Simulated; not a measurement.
System: SnPt, space group P6_3/mmc (No. 194).

Starting cell:
```yaml
crystal:
  lattice:
    - [4.13709, 0.00000, 0.00000]
    - [-2.06855, 3.58283, 0.00000]
    - [0.00000, 0.00000, 5.47469]
  atoms:
    - { symbol: Sn, position: [0.33333, 0.66667, 0.25000] }
    - { symbol: Sn, position: [0.66667, 0.33333, 0.75000] }
    - { symbol: Pt, position: [0.00000, 0.00000, 0.00000] }
    - { symbol: Pt, position: [0.00000, 0.00000, 0.50000] }
```

Input of one of the runs behind the figure:
```
crystal:
  lattice:
    - [4.1370931812, 0.0, 0.0]
    - [-2.0685465906, 3.5828277928, 0.0]
    - [0.0, 0.0, 5.4746898345]
  atoms:
    - { symbol: Sn, position: [0.3333333333, 0.6666666667, 0.25] }
    - { symbol: Sn, position: [0.6666666667, 0.3333333333, 0.75] }
    - { symbol: Pt, position: [0.0, 0.0, 0.0] }
    - { symbol: Pt, position: [0.0, 0.0, 0.5] }
basis:
  ecutwfc: 500
kpoints:
  mp_grid: { grid: [12, 12, 10] }
hamiltonian:
  xc: r2scan
scf:
  occupations: { method: gaussian, width: 0.1 }
output:
  forces: true
  stress: true
  eigenvalues: true
```

Launched with:
```bash
dft run input.yaml --threads 1 --pin off --max-ram 2560MiB --backend cpu --events-out ev --progress --plain --runs-dir out
```

Method: energy, stress and cell of a relaxed crystal along a series of strains, atoms and what the cell freedom names relaxed within the symmetry; stress is positive in compression; plane waves with PAW datasets, Γ-centred k mesh; energies extrapolated to zero smearing. Level: r2SCAN, no spin polarisation.

| setting | value |
| --- | --- |
| wave cutoff | 500 eV |
| k mesh | 12×12×10 |
| occupations | Gaussian |
| smearing width | 0.1 eV |
| strain kind | isotropic |
| cell freedom | cell held, all vectors scaled |

What does the calculation give for the energy change and stress zz against strain? The strain takes the values −3, −2, −1, 0, 1, 2, 3 %.

The energy rises on both sides of the starting structure, which is therefore the lowest of these points. The energy change is 86.18 meV/atom at strain −3 % and 65.88 meV/atom at 3 %; the lowest computed point is at strain 0 % (0.00 meV/atom). The stress zz falls from 19.19 GPa at strain −3 % to −11.41 GPa at 3 %, and changes sign near 0 %. The solid is metallic at every point.

| strain (%) | energy change (meV/atom) | stress zz (GPa) |
| --- | --- | --- |
| −3 | 86.18 | 19.19 |
| −2 | 36.78 | 11.78 |
| −1 | 8.88 | 5.45 |
| 0 | 0.00 | 0.08 |
| 1 | 7.89 | −4.46 |
| 2 | 30.48 | −8.26 |
| 3 | 65.88 | −11.41 |

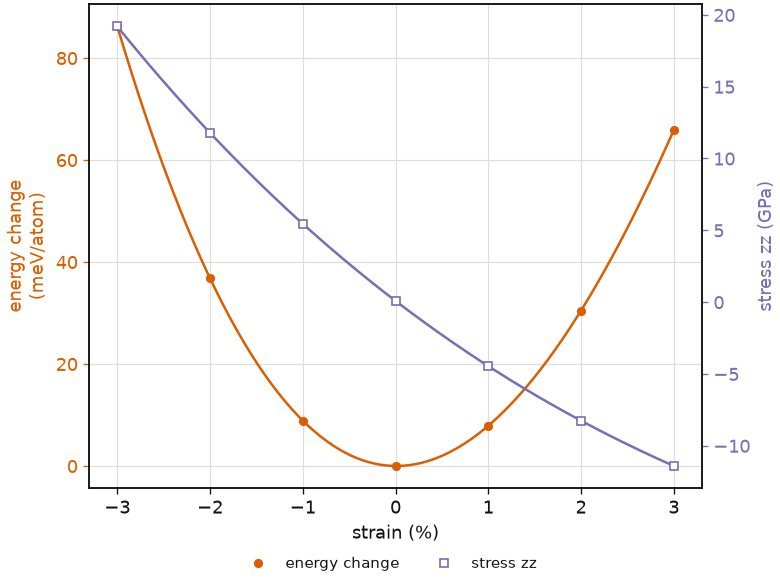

Time and hardware: 7 timed runs behind this (r2SCAN single point; inputs of 4 atoms) took 17 to 24 s of wall time each (median 18 s), on one thread of Intel Xeon Platinum 8488C (Sapphire Rapids). The hosts were shared with other jobs. The program was a development build.
